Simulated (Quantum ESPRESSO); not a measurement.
**Projected density-of-states run, with input and output: Cr (part 1 of 4)**

Cr (Cmcm, 2 atoms in the cell), computed with Kohn-Sham DFT of a periodic cell, PBEsol, DFT+U, GBRV 1.5 PBEsol, spin-polarised (Quantum ESPRESSO 7.5).

The structure derives from a Materials Project entry.

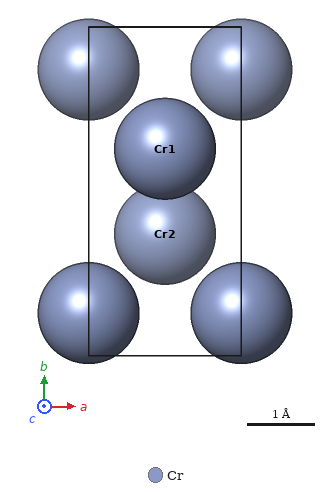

The structure (spheres-only view of the cell 2 times as large as that of the calculation, set on its symmetry axes, along the c axis; atoms are numbered from 1 in the order of the input). An atom can appear more than once, as a periodic image.

## Input
```
&CONTROL
  calculation = 'scf'
  prefix = 'pwscf'
  outdir = './tmp'
  pseudo_dir = './pseudo'
  tprnfor = .true.
  tstress = .true.
  disk_io = 'low'
/
&SYSTEM
  ibrav = 0
  celldm(1) = 8
  nat = 2
  ntyp = 2
  ecutwfc = 45
  ecutrho = 360
  nbnd = 24
  occupations = 'smearing'
  smearing = 'fd'
  degauss = 0.00367493
  nspin = 2
  starting_magnetization(1) = 0.2143
  starting_magnetization(2) = -0.2143
/
&ELECTRONS
  conv_thr = 4d-10
  electron_maxstep = 120
  mixing_beta = 0.3
/
ATOMIC_SPECIES
Cr1   51.9961 cr_pbesol_v1.5.uspp.F.UPF
Cr2   51.9961 cr_pbesol_v1.5.uspp.F.UPF
CELL_PARAMETERS alat
  0.2709514131955  -0.5827502274215   0.0000000000000
  0.2709514131955   0.5827502274215   0.0000000000000
  0.0000000000000   0.0000000000000   0.9600542729969
ATOMIC_POSITIONS crystal
Cr1    0.8705325800    0.1294674200    0.7500000000
Cr2    0.1294674200    0.8705325800    0.2500000000
K_POINTS automatic
6 6 3 0 0 0
HUBBARD {ortho-atomic}
U Cr1-3d 4.0
U Cr2-3d 4.0
```

## File nscf.in
```
&CONTROL
  calculation = 'nscf'
  prefix = 'pwscf'
  outdir = './tmp'
  pseudo_dir = './pseudo'
  disk_io = 'low'
/
&SYSTEM
  ibrav = 0
  celldm(1) = 8
  nat = 2
  ntyp = 2
  ecutwfc = 45
  ecutrho = 360
  nbnd = 24
  occupations = 'tetrahedra_opt'
  nspin = 2
  starting_magnetization(1) = 0.2143
  starting_magnetization(2) = -0.2143
/
&ELECTRONS
  conv_thr = 1d-08
  electron_maxstep = 120
  mixing_beta = 0.3
  startingwfc = 'random'
/
ATOMIC_SPECIES
Cr1   51.9961 cr_pbesol_v1.5.uspp.F.UPF
Cr2   51.9961 cr_pbesol_v1.5.uspp.F.UPF
CELL_PARAMETERS alat
  0.2709514131955  -0.5827502274215   0.0000000000000
  0.2709514131955   0.5827502274215   0.0000000000000
  0.0000000000000   0.0000000000000   0.9600542729969
ATOMIC_POSITIONS crystal
Cr1    0.8705325800    0.1294674200    0.7500000000
Cr2    0.1294674200    0.8705325800    0.2500000000
K_POINTS automatic
9 9 5 0 0 0
HUBBARD {ortho-atomic}
U Cr1-3d 4.0
U Cr2-3d 4.0
```

## File projwfc.in
```
&PROJWFC
  prefix = 'pwscf'
  outdir = './tmp'
  filpdos = 'p'
  Emin = 5
  Emax = 30
  DeltaE = 0.05
/
```

Machine: 2 threads of Intel Xeon @ 2.50GHz (Skylake/Cascade Lake), 189 GiB of memory available, shared host.

Launch command:
```bash
OMP_NUM_THREADS=1 mpirun -n 2 pw.x -nk 2 -in pw.in > pw.out
OMP_NUM_THREADS=1 mpirun -n 2 pw.x -nk 2 -in nscf.in > nscf.out
OMP_NUM_THREADS=1 mpirun -n 1 projwfc.x -in projwfc.in > projwfc.out
```

## Log
```
This program is part of the open-source Quantum ESPRESSO suite
     for quantum simulation of materials; please cite
         "P. Giannozzi et al., J. Phys.:Condens. Matter 21 395502 (2009);
         "P. Giannozzi et al., J. Phys.:Condens. Matter 29 465901 (2017);
         "P. Giannozzi et al., J. Chem. Phys. 152 154105 (2020);
          URL
     in publications or presentations arising from this work. More details at

     Message from routine setup:
     using ibrav=0 with symmetry is DISCOURAGED, use correct ibrav instead

     K-points division:     npool     =       2
     Subspace diagonalization in iterative solution of the eigenvalue problem:
     a serial algorithm will be used

     G-vector sticks info
     --------------------
     sticks:   dense  smooth     PW     G-vecs:    dense   smooth      PW
     Sum         585     287    109                17947     6303    1445

     Using Slab Decomposition

     bravais-lattice index     =            0
     lattice parameter (alat)  =       8.0000  a.u.
     unit-cell volume          =     155.2278 (a.u.)^3
     number of atoms/cell      =            2
     number of atomic types    =            2
     number of electrons       =        28.00
     number of Kohn-Sham states=           24
     kinetic-energy cutoff     =      45.0000  Ry
     charge density cutoff     =     360.0000  Ry
     scf convergence threshold =      4.0E-10
     mixing beta               =       0.3000
     number of iterations used =            8  plain     mixing
     Exchange-correlation= SLA  PW   PSX  PSC
                           (   1   4  10   8   0   0   0)
     Hubbard projectors: ortho-atomic
     Hubbard parameters of DFT+U (Dudarev formulation) in eV:
     U(Cr1-3d) =  4.0000
     U(Cr2-3d) =  4.0000

     Internal variables: lda_plus_u =T, lda_plus_u_kind = 0

     Internal variables: orbital_resolved =F, hub_pot_fix =F, apply_U = F

     celldm(1)=   8.000000  celldm(2)=   0.000000  celldm(3)=   0.000000
     celldm(4)=   0.000000  celldm(5)=   0.000000  celldm(6)=   0.000000

     crystal axes: (cart. coord. in units of alat)
               a(1) = (   0.270951  -0.582750   0.000000 )
               a(2) = (   0.270951   0.582750   0.000000 )
               a(3) = (   0.000000   0.000000   0.960054 )

     reciprocal axes: (cart. coord. in units 2 pi/alat)
               b(1) = (  1.845349 -0.858001  0.000000 )
               b(2) = (  1.845349  0.858001 -0.000000 )
               b(3) = ( -0.000000  0.000000  1.041608 )

     PseudoPot. # 1 for Cr read from file:
     cr_pbesol_v1.5.uspp.F.UPF
     Pseudo is Ultrasoft + core correction, Zval = 14.0
     Generated by new atomic code, or converted to UPF format
     Using radial grid of  857 points,  6 beta functions with:
                l(1) =   0
                l(2) =   0
                l(3) =   1
                l(4) =   1
                l(5) =   2
                l(6) =   2
     Q(r) pseudized with  8 coefficients,  rinner =    0.950   0.950   0.950
                                                       0.950   0.950

     PseudoPot. # 2 for Cr read from file:
     cr_pbesol_v1.5.uspp.F.UPF
     Pseudo is Ultrasoft + core correction, Zval = 14.0
     Generated by new atomic code, or converted to UPF format
     Using radial grid of  857 points,  6 beta functions with:
                l(1) =   0
                l(2) =   0
                l(3) =   1
                l(4) =   1
                l(5) =   2
                l(6) =   2
     Q(r) pseudized with  8 coefficients,  rinner =    0.950   0.950   0.950
                                                       0.950   0.950

     atomic species   valence    mass     pseudopotential
     Cr1              14.00    51.99610     Cr( 1.00)
     Cr2              14.00    51.99610     Cr( 1.00)

     Starting magnetic structure
     atomic species   magnetization
     Cr1             0.214
     Cr2            -0.214

      4 Sym. Ops. (no inversion) found ( 2 have fractional translation)

   Cartesian axes

     site n.     atom                  positions (alat units)
         1        Cr1    tau(   1) = (   0.2709514  -0.4318559   0.7200407  )
         2        Cr2    tau(   2) = (   0.2709514   0.4318559   0.2400136  )

     number of k points=    26  Fermi-Dirac smearing, width (Ry)=  0.0037
                       cart. coord. in units 2pi/alat
        k(    1) = (   0.0000000   0.0000000   0.0000000), wk =   0.0092593
        k(    2) = (   0.0000000   0.0000000   0.3472026), wk =   0.0185185
        k(    3) = (   0.3075582   0.1430001   0.0000000), wk =   0.0370370
        k(    4) = (   0.3075582   0.1430001   0.3472026), wk =   0.0740741
        k(    5) = (   0.6151164   0.2860002   0.0000000), wk =   0.0370370
        k(    6) = (   0.6151164   0.2860002   0.3472026), wk =   0.0740741
        k(    7) = (  -0.9226746  -0.4290003   0.0000000), wk =   0.0185185
        k(    8) = (  -0.9226746  -0.4290003   0.3472026), wk =   0.0370370
        k(    9) = (   0.6151164  -0.0000000   0.0000000), wk =   0.0185185
        k(   10) = (   0.6151164  -0.0000000   0.3472026), wk =   0.0370370
        k(   11) = (   0.9226746   0.1430001   0.0000000), wk =   0.0370370
        k(   12) = (   0.9226746   0.1430001   0.3472026), wk =   0.0740741
        k(   13) = (  -0.6151164  -0.5720003   0.0000000), wk =   0.0370370
        k(   14) = (  -0.6151164  -0.5720003   0.3472026), wk =   0.0740741
        k(   15) = (  -0.3075582  -0.4290003   0.0000000), wk =   0.0370370
        k(   16) = (  -0.3075582  -0.4290003   0.3472026), wk =   0.0740741
        k(   17) = (   0.0000000  -0.2860002   0.0000000), wk =   0.0185185
        k(   18) = (   0.0000000  -0.2860002   0.3472026), wk =   0.0370370
        k(   19) = (   1.2302329  -0.0000000   0.0000000), wk =   0.0185185
        k(   20) = (   1.2302329  -0.0000000   0.3472026), wk =   0.0370370
        k(   21) = (  -0.3075582  -0.7150004   0.0000000), wk =   0.0370370
        k(   22) = (  -0.3075582  -0.7150004   0.3472026), wk =   0.0740741
        k(   23) = (  -0.0000000  -0.5720003   0.0000000), wk =   0.0185185
        k(   24) = (  -0.0000000  -0.5720003   0.3472026), wk =   0.0370370
        k(   25) = (  -1.8453493   0.0000000   0.0000000), wk =   0.0092593
        k(   26) = (  -1.8453493   0.0000000   0.3472026), wk =   0.0185185

     Dense  grid:    17947 G-vectors     FFT dimensions: (  32,  32,  48)

     Smooth grid:     6303 G-vectors     FFT dimensions: (  24,  24,  36)

     Check: negative core charge=   -0.000013
     Generating pointlists ...
     new r_m :   0.2235 (alat units)  1.7883 (a.u.) for type    1
     new r_m :   0.2235 (alat units)  1.7883 (a.u.) for type    2

     Initial potential from superposition of free atoms

     starting charge      26.0000, renormalised to      28.0000

     negative rho (up, down):  8.196E-04 8.196E-04

     STARTING HUBBARD OCCUPATIONS:

     =================== HUBBARD OCCUPATIONS ===================
     ------------------------ ATOM    1 ------------------------
     Tr[ns(  1)] (up, down, total) =   3.40000  0.00000  3.40000
     Atomic magnetic moment for atom   1 =   3.40000
     SPIN  1
     eigenvalues:
       0.680  0.680  0.680  0.680  0.680
     eigenvectors (columns):
       1.000  0.000  0.000  0.000  0.000
       0.000  1.000  0.000  0.000  0.000
       0.000  0.000  1.000  0.000  0.000
       0.000  0.000  0.000  1.000  0.000
       0.000  0.000  0.000  0.000  1.000
     occupation matrix ns (before diag.):
       0.680  0.000  0.000  0.000  0.000
       0.000  0.680  0.000  0.000  0.000
       0.000  0.000  0.680  0.000  0.000
       0.000  0.000  0.000  0.680  0.000
       0.000  0.000  0.000  0.000  0.680
     SPIN  2
     eigenvalues:
       0.000  0.000  0.000  0.000  0.000
     eigenvectors (columns):
       1.000  0.000  0.000  0.000  0.000
       0.000  1.000  0.000  0.000  0.000
       0.000  0.000  1.000  0.000  0.000
       0.000  0.000  0.000  1.000  0.000
       0.000  0.000  0.000  0.000  1.000
     occupation matrix ns (before diag.):
       0.000  0.000  0.000  0.000  0.000
       0.000  0.000  0.000  0.000  0.000
       0.000  0.000  0.000  0.000  0.000
       0.000  0.000  0.000  0.000  0.000
       0.000  0.000  0.000  0.000  0.000
     ------------------------ ATOM    2 ------------------------
     Tr[ns(  2)] (up, down, total) =   0.00000  3.40000  3.40000
     Atomic magnetic moment for atom   2 =  -3.40000
     SPIN  1
     eigenvalues:
       0.000  0.000  0.000  0.000  0.000
     eigenvectors (columns):
       1.000  0.000  0.000  0.000  0.000
       0.000  1.000  0.000  0.000  0.000
       0.000  0.000  1.000  0.000  0.000
       0.000  0.000  0.000  1.000  0.000
       0.000  0.000  0.000  0.000  1.000
     occupation matrix ns (before diag.):
       0.000  0.000  0.000  0.000  0.000
       0.000  0.000  0.000  0.000  0.000
       0.000  0.000  0.000  0.000  0.000
       0.000  0.000  0.000  0.000  0.000
       0.000  0.000  0.000  0.000  0.000
     SPIN  2
     eigenvalues:
       0.680  0.680  0.680  0.680  0.680
     eigenvectors (columns):
       1.000  0.000  0.000  0.000  0.000
       0.000  1.000  0.000  0.000  0.000
       0.000  0.000  1.000  0.000  0.000
       0.000  0.000  0.000  1.000  0.000
       0.000  0.000  0.000  0.000  1.000
     occupation matrix ns (before diag.):
       0.680  0.000  0.000  0.000  0.000
       0.000  0.680  0.000  0.000  0.000
       0.000  0.000  0.680  0.000  0.000
       0.000  0.000  0.000  0.680  0.000
       0.000  0.000  0.000  0.000  0.680

     Number of occupied Hubbard levels =    6.8000

     Atomic wfc used for Hubbard projectors are orthogonalized

     Starting wfcs are   20 randomized atomic wfcs +    4 random wfcs

     Self-consistent Calculation

     iteration #  1     ecut=    45.00 Ry     beta= 0.30
     Davidson diagonalization with overlap
     ethr =  1.00E-02,  avg # of iterations =  5.5

     =================== HUBBARD OCCUPATIONS ===================
     ------------------------ ATOM    1 ------------------------
     Tr[ns(  1)] (up, down, total) =   3.04864  0.94806  3.99670
     Atomic magnetic moment for atom   1 =   2.10058
     SPIN  1
     eigenvalues:
       0.517  0.556  0.557  0.680  0.740
     eigenvectors (columns):
      -0.000  0.000 -0.547  0.837  0.000
      -0.000 -1.000 -0.000 -0.000 -0.000
       0.000 -0.000  0.000 -0.000  1.000
       0.000  0.000 -0.837 -0.547 -0.000
       1.000 -0.000  0.000  0.000 -0.000
     occupation matrix ns (before diag.):
       0.643 -0.000  0.000 -0.056  0.000
      -0.000  0.556 -0.000  0.000  0.000
       0.000 -0.000  0.740 -0.000 -0.000
      -0.056  0.000 -0.000  0.593 -0.000
       0.000  0.000 -0.000 -0.000  0.517
     SPIN  2
     eigenvalues:
       0.154  0.158  0.205  0.213  0.218
     eigenvectors (columns):
       0.723  0.000 -0.000  0.000 -0.691
      -0.000  1.000 -0.000 -0.000  0.000
       0.000  0.000  1.000  0.000 -0.000
       0.691  0.000  0.000 -0.000  0.723
      -0.000 -0.000  0.000 -1.000 -0.000
     occupation matrix ns (before diag.):
       0.185 -0.000  0.000 -0.032  0.000
      -0.000  0.158 -0.000  0.000  0.000
       0.000 -0.000  0.205 -0.000 -0.000
      -0.032  0.000 -0.000  0.188 -0.000
       0.000  0.000 -0.000 -0.000  0.213
     ------------------------ ATOM    2 ------------------------
     Tr[ns(  2)] (up, down, total) =   0.94834  3.04836  3.99670
     Atomic magnetic moment for atom   2 =  -2.10002
     SPIN  1
     eigenvalues:
       0.154  0.158  0.205  0.213  0.218
     eigenvectors (columns):
       0.723  0.000 -0.000  0.000 -0.691
      -0.000  1.000 -0.000 -0.000  0.000
       0.000  0.000  1.000  0.000 -0.000
       0.691  0.000  0.000 -0.000  0.723
      -0.000 -0.000  0.000 -1.000 -0.000
     occupation matrix ns (before diag.):
       0.185 -0.000  0.000 -0.032  0.000
      -0.000  0.158 -0.000  0.000  0.000
       0.000 -0.000  0.205 -0.000 -0.000
      -0.032  0.000 -0.000  0.188 -0.000
       0.000  0.000 -0.000 -0.000  0.213
     SPIN  2
     eigenvalues:
       0.517  0.556  0.556  0.680  0.740
     eigenvectors (columns):
      -0.000  0.000 -0.547  0.837  0.000
      -0.000 -1.000 -0.000 -0.000 -0.000
       0.000 -0.000  0.000 -0.000  1.000
       0.000  0.000 -0.837 -0.547 -0.000
       1.000 -0.000  0.000  0.000 -0.000
     occupation matrix ns (before diag.):
       0.643 -0.000  0.000 -0.056  0.000
      -0.000  0.556 -0.000  0.000  0.000
       0.000 -0.000  0.740 -0.000 -0.000
      -0.056  0.000 -0.000  0.593 -0.000
       0.000  0.000 -0.000 -0.000  0.517

     Number of occupied Hubbard levels =    7.9934

     negative rho (up, down):  1.280E-03 1.280E-03

     total energy              =    -349.65764382 Ry
     estimated scf accuracy    <       3.57462793 Ry

     total magnetization       =     0.00 Bohr mag/cell
     absolute magnetization    =     4.03 Bohr mag/cell

     iteration #  2     ecut=    45.00 Ry     beta= 0.30
     Davidson diagonalization with overlap
     ethr =  1.00E-02,  avg # of iterations =  2.0

     negative rho (up, down):  1.842E-03 1.844E-03

     total energy              =    -350.03151234 Ry
     estimated scf accuracy    <       0.18748458 Ry

     total magnetization       =     0.00 Bohr mag/cell
     absolute magnetization    =     4.78 Bohr mag/cell

     iteration #  3     ecut=    45.00 Ry     beta= 0.30
     Davidson diagonalization with overlap
     ethr =  6.70E-04,  avg # of iterations =  2.5

     negative rho (up, down):  1.992E-03 1.994E-03

     total energy              =    -350.09402729 Ry
     estimated scf accuracy    <       0.05368447 Ry

     total magnetization       =    -0.00 Bohr mag/cell
     absolute magnetization    =     5.64 Bohr mag/cell

     iteration #  4     ecut=    45.00 Ry     beta= 0.30
     Davidson diagonalization with overlap
     ethr =  1.92E-04,  avg # of iterations =  1.4

     negative rho (up, down):  2.558E-03 2.540E-03

     total energy              =    -350.11013565 Ry
     estimated scf accuracy    <       0.01833969 Ry

     total magnetization       =     0.04 Bohr mag/cell
     absolute magnetization    =     5.72 Bohr mag/cell

     iteration #  5     ecut=    45.00 Ry     beta= 0.30
     Davidson diagonalization with overlap
     ethr =  6.55E-05,  avg # of iterations =  1.7

     negative rho (up, down):  3.237E-03 3.268E-03

     total energy              =    -350.12305861 Ry
     estimated scf accuracy    <       0.12530593 Ry

     total magnetization       =    -0.00 Bohr mag/cell
     absolute magnetization    =     6.13 Bohr mag/cell

     iteration #  6     ecut=    45.00 Ry     beta= 0.30
     Davidson diagonalization with overlap
     ethr =  6.55E-05,  avg # of iterations =  1.1

     negative rho (up, down):  3.456E-03 3.512E-03

     total energy              =    -350.14102480 Ry
     estimated scf accuracy    <       0.03816789 Ry

     total magnetization       =     0.05 Bohr mag/cell
     absolute magnetization    =     6.64 Bohr mag/cell

     iteration #  7     ecut=    45.00 Ry     beta= 0.30
     Davidson diagonalization with overlap
     ethr =  6.55E-05,  avg # of iterations =  1.1

     negative rho (up, down):  3.434E-03 3.487E-03

     total energy              =    -350.14229949 Ry
     estimated scf accuracy    <       0.03982068 Ry

     total magnetization       =     0.07 Bohr mag/cell
     absolute magnetization    =     6.94 Bohr mag/cell

     iteration #  8     ecut=    45.00 Ry     beta= 0.30
     Davidson diagonalization with overlap
     ethr =  6.55E-05,  avg # of iterations =  1.3

     negative rho (up, down):  3.532E-03 3.595E-03

     total energy              =    -350.14654833 Ry
     estimated scf accuracy    <       0.04787788 Ry

     total magnetization       =     0.06 Bohr mag/cell
     absolute magnetization    =     6.89 Bohr mag/cell

     iteration #  9     ecut=    45.00 Ry     beta= 0.30
     Davidson diagonalization with overlap
     ethr =  6.55E-05,  avg # of iterations =  1.0

     negative rho (up, down):  3.479E-03 3.532E-03

     total energy              =    -350.14379211 Ry
     estimated scf accuracy    <       0.05007561 Ry

     total magnetization       =     0.08 Bohr mag/cell
     absolute magnetization    =     7.08 Bohr mag/cell

     iteration # 10     ecut=    45.00 Ry     beta= 0.30
     Davidson diagonalization with overlap
     ethr =  6.55E-05,  avg # of iterations =  1.0

     negative rho (up, down):  2.347E-03 2.278E-03

     total energy              =    -349.94794516 Ry
     estimated scf accuracy    <       0.05319528 Ry

     total magnetization       =     0.08 Bohr mag/cell
     absolute magnetization    =     7.00 Bohr mag/cell

     iteration # 11     ecut=    45.00 Ry     beta= 0.30
     Davidson diagonalization with overlap
     ethr =  6.55E-05,  avg # of iterations =  2.0

     negative rho (up, down):  2.628E-03 2.600E-03

     total energy              =    -350.09777142 Ry
     estimated scf accuracy    <       0.04012355 Ry

     total magnetization       =    -0.15 Bohr mag/cell
     absolute magnetization    =     4.75 Bohr mag/cell

     iteration # 12     ecut=    45.00 Ry     beta= 0.30
     Davidson diagonalization with overlap
     ethr =  6.55E-05,  avg # of iterations =  1.0

     negative rho (up, down):  3.001E-03 3.003E-03

     total energy              =    -350.10280228 Ry
     estimated scf accuracy    <       0.03185462 Ry

     total magnetization       =    -0.17 Bohr mag/cell
     absolute magnetization    =     5.17 Bohr mag/cell

     iteration # 13     ecut=    45.00 Ry     beta= 0.30
     Davidson diagonalization with overlap
     ethr =  6.55E-05,  avg # of iterations =  1.0

     negative rho (up, down):  3.119E-03 3.136E-03

     total energy              =    -350.11800412 Ry
     estimated scf accuracy    <       0.02443170 Ry
```

Timing: the Quantum ESPRESSO run behind this (2 atoms in its input) took 2.3 min on 2 MPI ranks of Intel Xeon at 2.5 GHz (Skylake/Cascade Lake). The machine was shared with other jobs, which can slow a run.
